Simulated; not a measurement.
## Pt₂W in space group Immm: the states at the Fermi level

The calculation's input:

```yaml
crystal:
  lattice:
    - [-1.38636625, 1.98220299, 4.1532628]
    - [1.38636625, -1.98220299, 4.1532628]
    - [1.38636625, 1.98220299, -4.1532628]
  atoms:
    - { symbol: Pt, position: [0.6632247, 0.6632247, 0.0] }
    - { symbol: Pt, position: [0.3367753, 0.3367753, 0.0] }
    - { symbol: W, position: [0.0, 0.0, 0.0] }
basis:
  ecutwfc: 420
kpoints:
  mp_grid: { grid: [18, 18, 18] }
hamiltonian:
  xc: pbe
scf:
  occupations: { method: gaussian, width: 0.05 }
output:
  forces: true
  eigenvalues: true
  eigenstates:
    nscf_kmesh: { grid: [18, 18, 18] }
    top_band: c6
    de_dk: true
    localisation: true
  stress: true
checkpoint:
  write: ck
  compress: false
  write_wavefunctions: false
  write_every: 100000
```

Command:

```sh
dft run input.yaml --threads 1 --pin off --max-ram 3072MiB --backend cpu --events-out ev --progress --plain --runs-dir out
```

The calculation used DFT PBE, scalar-relativistic, plane waves, PAW; levels and slopes on a k mesh at the converged density. No spin polarisation. k mesh for the levels: 18×18×18. Unrelaxed database geometry (residual pressure 5 GPa). The cell comes from a database of computed structures, not from a measurement.

## 1. The sheets

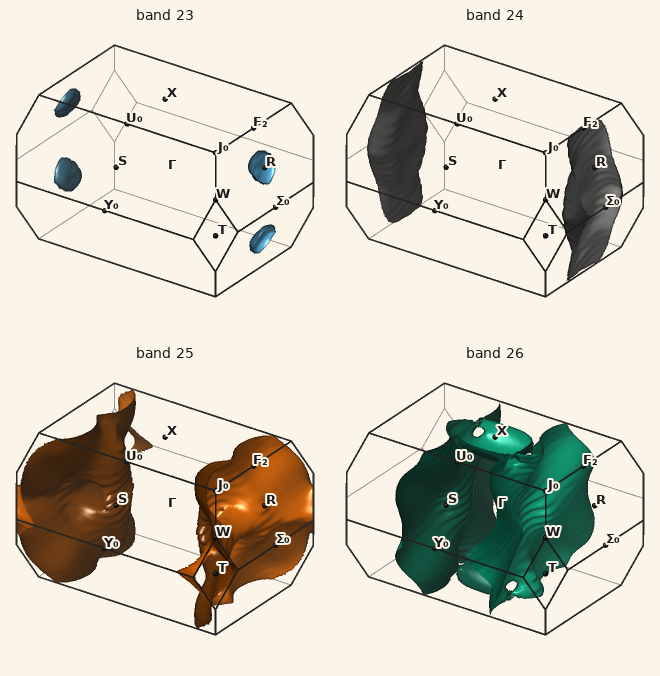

The figure shows the computed Fermi surface of this crystal. Each panel holds one band. The brighter face of a sheet looks towards empty states.

Question: Describe the Fermi surface sheet by sheet.

Answer: Four bands cross the Fermi level.

Band 23: two hole pockets centred at R (each 0.21 % of the zone).
Band 24: one open hole tube parallel to Γ–X.
Band 25: an open sheet between a filled part that runs through the repeated zones in all directions and an empty one that does so in two.
Band 26: an open sheet between a empty part that runs through the repeated zones in all directions and a filled one that does so in two.
A pocket cut by a face of the zone is counted once with the part on the opposite face.

## 2. Cuts and bands

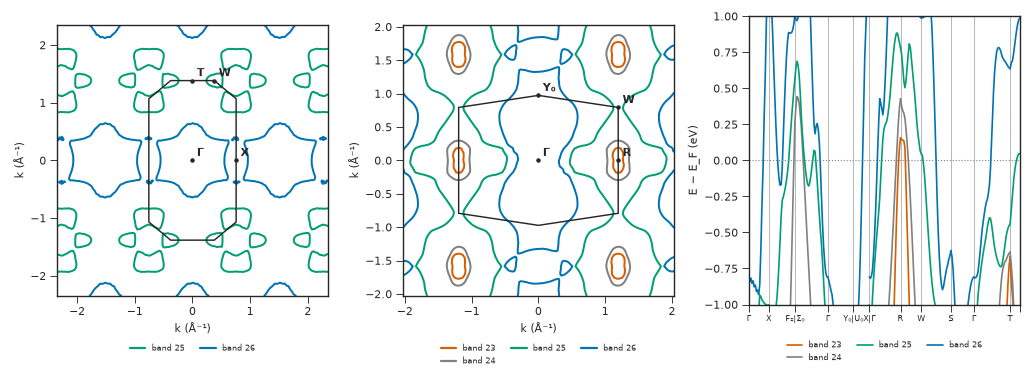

This crystal: cuts through the Fermi surface in the plane through Γ, X and T and the plane through Γ, R and W, and the bands that cross the Fermi level.

Question: For each band, read its level at the labelled points (eV from the Fermi level).

Answer:
| band | Γ | X | S | R | T |
| --- | --- | --- | --- | --- | --- |
| band 23 | below | below | below | +0.16 | −0.67 |
| band 24 | below | below | below | +0.43 | −0.64 |
| band 25 | below | below | below | +0.78 | −0.44 |
| band 26 | −0.81 | above | −0.63 | above | +0.64 |

Negative values are filled states; "above" and "below" lie outside the plotted window.

## 3. Speeds

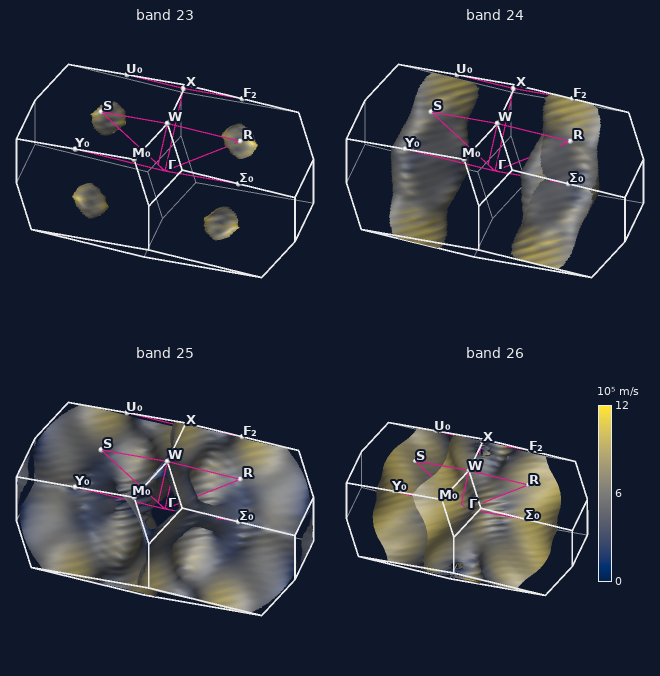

Fermi surface of this crystal, coloured by the Fermi speed.

Question: How fast are the electrons on each sheet?

Answer: Band 23: 5.5 to 10 × 10⁵ m/s over most of the sheet, 7.8 × 10⁵ m/s on average over states. Band 24: 4.2 to 9.6 × 10⁵ m/s over most of the sheet, 6.0 × 10⁵ m/s on average over states. Band 25: 2.8 to 8.1 × 10⁵ m/s over most of the sheet, 4.6 × 10⁵ m/s on average over states. Band 26: 3.9 to 9.6 × 10⁵ m/s over most of the sheet, 6.6 × 10⁵ m/s on average over states.

Question: Which of these bands adds most to the density of states at the Fermi level?

Answer: Band 25, with 0.91 of 1.8 states/eV per cell.

Spin-orbit coupling is left out; with Pt and W it can split, shift or remove sheets. The mesh is coarse (steps of 0.15 Å⁻¹). Necks and pockets thinner than about two mesh steps aren't resolved, so separate pockets may in truth be joined.

Time for the whole run: 120 s on 1 thread of Arm Neoverse V1, with other jobs on the host, peak memory 0.96 GiB.
